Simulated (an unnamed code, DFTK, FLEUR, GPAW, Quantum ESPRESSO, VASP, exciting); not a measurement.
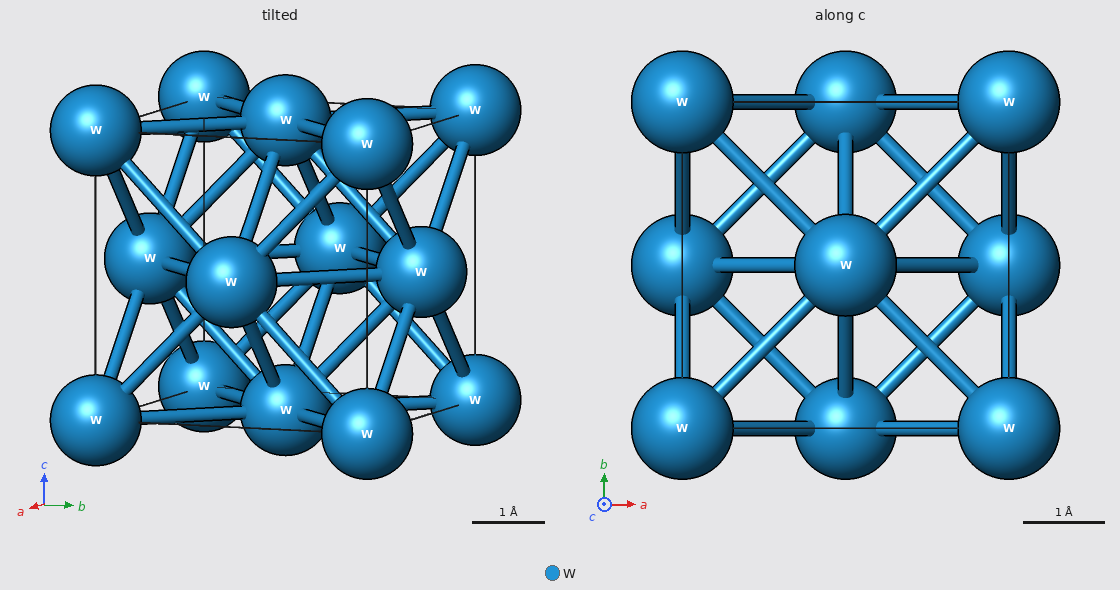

W, face-centred cubic (Cu type), space group Fm-3m (No. 225), a = 4.060 Å, b = 4.060 Å, c = 4.060 Å, α = 90.00°, β = 90.00°, γ = 90.00° (16.73 Å³/atom). View slightly off an axis and along the c axis, drawn as a ball-and-stick model. The edges of the conventional unit cell are marked. The cell is a structure as deposited in the Crystallography Open Database. This isn't the form of W at room conditions, which is bcc.

The cell was scaled uniformly, at fixed shape and fractional positions, in eight programs or potential sets. Alike in all runs: functional PBE; k mesh 11 × 11 × 11 on the run's cell of 1 atom; occupations fermi-dirac, width 0.05 eV; no spin polarisation; no spin-orbit coupling.

Energies from exciting (all-electron):

| volume (Å³/atom) | E − E(lowest point) (meV/atom) |
| --- | --- |
| 15.727 | 32.08 |
| 16.062 | 9.28 |
| 16.396 | 0.00 |
| 16.731 | 3.73 |
| 17.065 | 18.60 |
| 17.400 | 43.86 |
| 17.735 | 78.05 |

What equilibrium volume and bulk modulus do these points give?

Answer. V0 = 16.46 Å³/atom (a0 = 4.038 Å), B0 = 290 GPa and B0′ = 4.2. V0 lies 1.6 % below the volume of the cell as given.

The same fit in all programs:

| program | V0 (Å³/atom) | a0 (Å) | B0 (GPa) | B0′ |
| --- | --- | --- | --- | --- |
| exciting (all-electron) | 16.46 | 4.038 | 290 | 4.2 |
| Quantum ESPRESSO (SSSP 1.3 efficiency) | 16.46 | 4.038 | 293 | 4.5 |
| unnamed code (unnamed-code PAW soft_1) | 16.45 | 4.037 | 292 | 4.5 |
| unnamed-code LAPW (all-electron) | 16.45 | 4.037 | 291 | 4.4 |
| VASP (PBE potentials, release 64 W_sv) | 16.48 | 4.039 | 293 | 4.5 |
| GPAW (PAW data 1.2.1) | ? | ? | ? | ? |
| DFTK (PseudoDojo 0.4.1 standard) | 16.45 | 4.037 | 293 | 4.5 |
| FLEUR (all-electron) | 16.46 | 4.038 | 291 | 4.5 |

What does GPAW (PAW data 1.2.1) give?

Answer. V0 = 16.43 Å³/atom, a0 = 4.035 Å, B0 = 293 GPa and B0′ = 4.5. The other rows span 16.45 to 16.48 Å³/atom and 290 to 293 GPa.

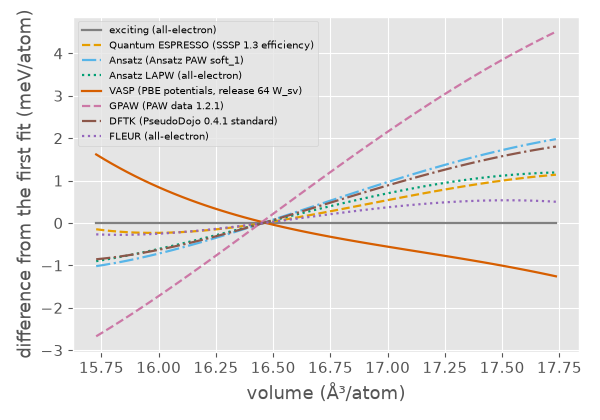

Each fitted curve, counted from its own minimum, less that of exciting (all-electron). With one functional throughout, the spread comes from potentials, basis sets and numerical settings; B0′ is uncertain by a few tenths over so narrow a range.

Wall-clock times, where recorded: PBE equation of state in the unnamed code (2 runs), 5.2 to 77 s each on one thread. They ran on various Arm Neoverse and Intel Xeon processors. Each time covers all that its run computed. The hosts were shared with other jobs. The unnamed code was a development build. The version of Quantum ESPRESSO was 7.5.
